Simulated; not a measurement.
SnSe2: several calculations on one system

**1. Scan**

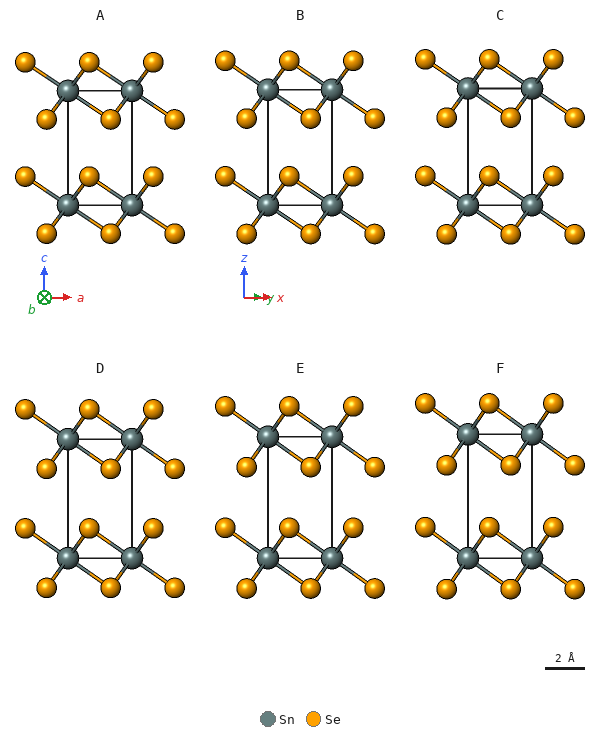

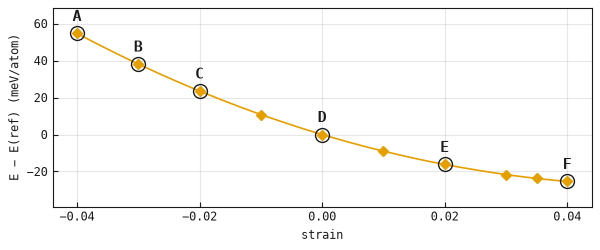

A scan of solid SnSe2 (P-3m1): the cell is strained along z alone, with the atoms kept at their fractional coordinates. x, y and z are the Cartesian axes of the input. The lettered frames are marked on the plot. The picture is a ball-and-stick view of the cell of the calculation, seen along the b axis.

The calculation used an electronic-structure code, DFT PBE, scalar-relativistic, plane waves, PAW. (plane-wave cutoff 420 eV; k-point mesh 12 × 12 × 6; occupations gaussian; smearing width 0.05 eV; no spin polarisation). Energies (free energies at the smearing named) are counted from the cell as listed in its source, which wasn't relaxed.

### Read off the main features of the energy profile.

The lowest computed point lies at the strain 0.04 (−25.4 meV/atom). The energy is still falling at the end of the range, so the minimum along this coordinate lies there or beyond. The end points stand at 54.7 meV/atom (−0.04) and −25.4 meV/atom (0.04). The unrelaxed reference is under a pressure of 5.3 GPa, which tilts the curve. The distortion keeps the space group P-3m1. At the strain −0.04 the cell of the drawing goes c 6.137 → 5.892 Å.

Limits of the set-up: without a dispersion correction the spacing of layers or molecules that only dispersion holds together is unreliable.

**2. Scan**

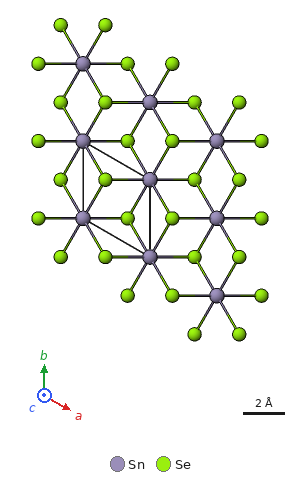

A scan of solid SnSe2 (P-3m1): the cell is strained equally along x and y and separately along z, with the atoms kept at their fractional coordinates. x, y and z are the Cartesian axes of the input. The picture shows the reference cell. A ball-and-stick model of the cell of the calculation, repeated 2 × 2 × 1 with one cell outlined, seen along the c axis.

Level of theory: DFT PBE, scalar-relativistic, plane waves, PAW. Settings: plane-wave cutoff 420 eV; k-point mesh 12 × 12 × 6; occupations gaussian; smearing width 0.05 eV; no spin polarisation. Energies (free energies at the smearing named) are counted from the cell as listed in its source, which wasn't relaxed.

Input
```yaml
crystal:
  lattice:
    - [3.8109987816, 0.0, 0.0]
    - [-1.9054993908, 3.3004217586, 0.0]
    - [0.0, 0.0, 6.137]
  atoms:
    - { symbol: Sn, position: [0.0, 0.0, 0.0] }
    - { symbol: Se, position: [0.3333333333, 0.6666666667, 0.25] }
    - { symbol: Se, position: [0.6666666667, 0.3333333333, 0.75] }
basis:
  ecutwfc: 420
kpoints:
  mp_grid: { grid: [12, 12, 6] }
hamiltonian:
  xc: pbe
scf:
  occupations: { method: gaussian, width: 0.05 }
output:
  forces: true
  stress: true
  eigenvalues: true
```

Command:
```bash
dft run input.yaml --threads 1 --pin off --max-ram 2560MiB --backend cpu --events-out ev --progress --plain --runs-dir out
```

> What energies does the calculation give on a grid with rows −0.030, −0.015, 0.000, 0.015, 0.030 and columns −0.030, −0.015, 0.000, 0.015, 0.030 (strain along x and y; strain along z)?

Rows: strain along x and y; columns: strain along z; values in meV/atom.

|  | −0.030 | −0.015 | 0.000 | 0.015 | 0.030 |
| --- | --- | --- | --- | --- | --- |
| −0.030 | 132.5 | 101.0 | 74.7 | 53.2 | 36.5 |
| −0.015 | 77.5 | 51.4 | 30.0 | 13.1 | 0.5 |
| 0.000 | 38.1 | 16.9 | 0.0 | −12.8 | −21.7 |
| 0.015 | 12.6 | −4.1 | −17.0 | −26.1 | −31.6 |
| 0.030 | −0.6 | −13.3 | −22.5 | −28.3 | −30.7 |

In pairs of (strain along x and y; strain along z): the lowest computed point lies at (0.015, 0.030) (−31.6 meV/atom), the highest at (−0.030, −0.030) (132.5 meV/atom). It lies on the edge of the grid, so the true minimum may be outside the range scanned. The pressure runs from −0.7 GPa at (0.030, 0.030) to 14.3 GPa at (−0.030, −0.030).

As a map, interpolated between the computed points (dots):

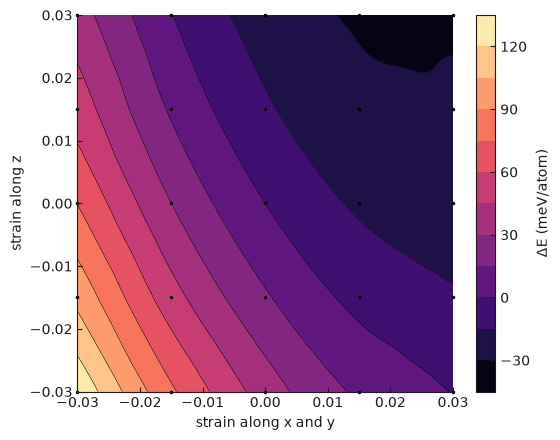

Limits of the set-up: without a dispersion correction the spacing of layers or molecules that only dispersion holds together is unreliable.

**3. Energy map**

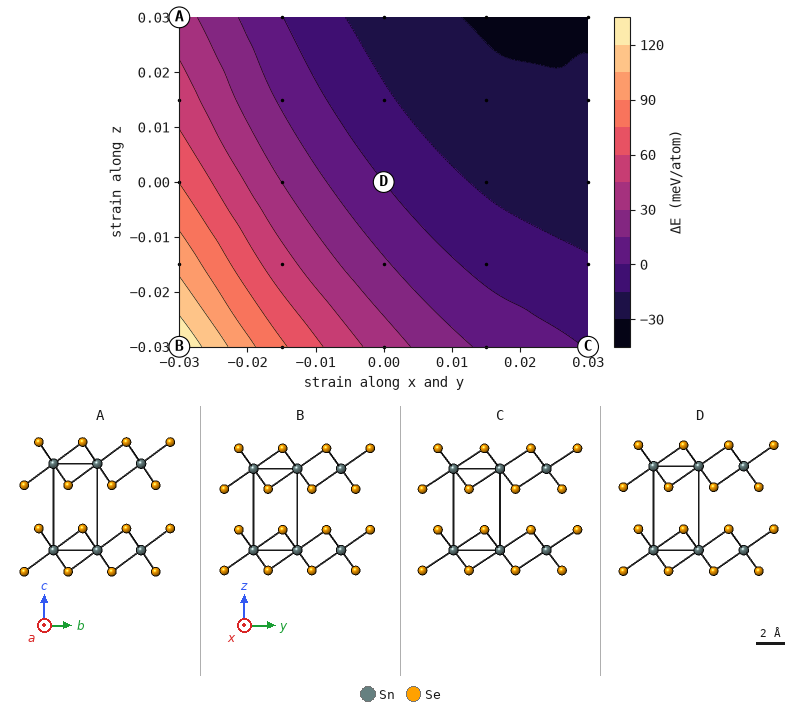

A scan of solid SnSe2 (P-3m1): the cell is strained equally along x and y and separately along z, with the atoms kept at their fractional coordinates. x, y and z are the Cartesian axes of the input. The map is interpolated between the computed points (dots). The lettered frames are marked on it. The picture is a ball-and-stick view of the cell of the calculation, repeated 2 × 2 × 1 with one cell outlined, seen along the a axis.

Level of theory: DFT PBE, scalar-relativistic, plane waves, PAW. Settings: plane-wave cutoff 420 eV; k-point mesh 12 × 12 × 6; occupations gaussian; smearing width 0.05 eV; no spin polarisation. Energies (free energies at the smearing named) are counted from the cell as listed in its source, which wasn't relaxed.

**Where is the lowest point of the map, and what else does it tell?**

In pairs of (strain along x and y; strain along z): the lowest computed point lies at (0.015, 0.030) (−31.6 meV/atom), the highest at (−0.030, −0.030) (132.5 meV/atom). It lies on the edge of the grid, so the true minimum may be outside the range scanned. The pressure runs from −0.7 GPa at (0.030, 0.030) to 14.3 GPa at (−0.030, −0.030). The frames lie at A (−0.030, 0.030): 36.5 meV/atom, B (−0.030, −0.030): 132.5 meV/atom, C (0.030, −0.030): −0.6 meV/atom, D (0.000, 0.000): 0.0 meV/atom.

The computed points:

Rows: strain along x and y; columns: strain along z; values in meV/atom.

```csv
,−0.030,−0.015,0.000,0.015,0.030
−0.030,132.5,101.0,74.7,53.2,36.5
−0.015,77.5,51.4,30.0,13.1,0.5
0.000,38.1,16.9,0.0,−12.8,−21.7
0.015,12.6,−4.1,−17.0,−26.1,−31.6
0.030,−0.6,−13.3,−22.5,−28.3,−30.7
```

Limits of the set-up: without a dispersion correction the spacing of layers or molecules that only dispersion holds together is unreliable.

Cost: 34 of the runs behind this (PBE single point; inputs of 3 atoms) took 7.6 to 14 s of wall time each (median 8.7 s), on one thread of Arm Neoverse V1 or Arm Neoverse V2. The hosts were shared with other jobs. The program was a development build.
